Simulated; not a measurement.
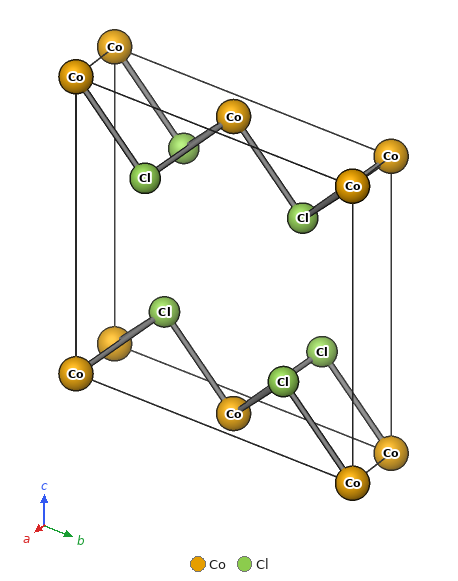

The crystal in a ball-and-stick representation, seen slightly off an axis. The edges of the cell (the run's own, in a reduced setting) are marked.

```
CELL_PARAMETERS angstrom
3.53240 0.00000 0.00000
0.00000 -6.11829 0.00000
0.00000 2.03943 -5.79098
ATOMIC_POSITIONS crystal
Co 0.00000 0.00000 0.00000
Co 0.50000 0.50000 0.00000
Cl 0.00000 0.75000 0.25000
Cl 0.50000 0.25000 0.25000
Cl 0.50000 0.75000 0.75000
Cl 0.00000 0.25000 0.75000
```

Level of theory and settings: unnamed code, DFT, PAW plane waves, PBE+U, wavefunction cutoff 420 eV, k-points about 0.36 Å⁻¹ apart, tetrahedron occupations, U_eff = 2.46 eV on Co d, collinear spins.

Where do the moments sit, and how are they aligned?

Answer. In the lowest state found: ferromagnetic (within this cell). Site moments: 2 Co +2.6 μB. The net spin moment of the whole cell is 6.0 μB, including what lies between the atoms and on sites without an arrow.

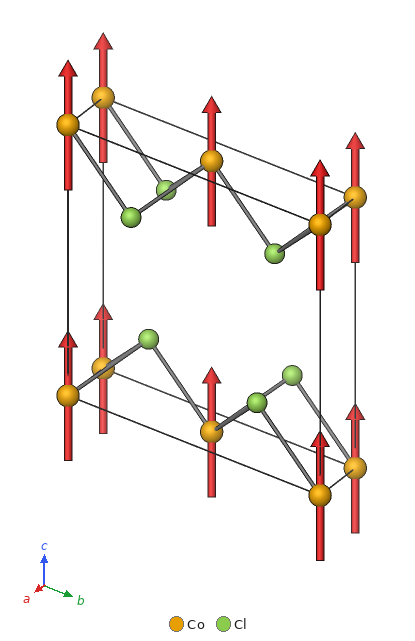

Arrows are the site magnetic moments above 0.25 μB (those induced on non-metal atoms are left out); longer means larger, and red and blue are up and down (without spin-orbit coupling the axis itself is arbitrary).

Note that this is a structure as deposited in the Crystallography Open Database, scaled to 99.0 % of the listed volume, and that it hasn't been relaxed. A calculation with the program used it as input.

The run behind this (6 atoms in its input) took 86 s (wall time) on one thread (processor not recorded). The program was a development build.
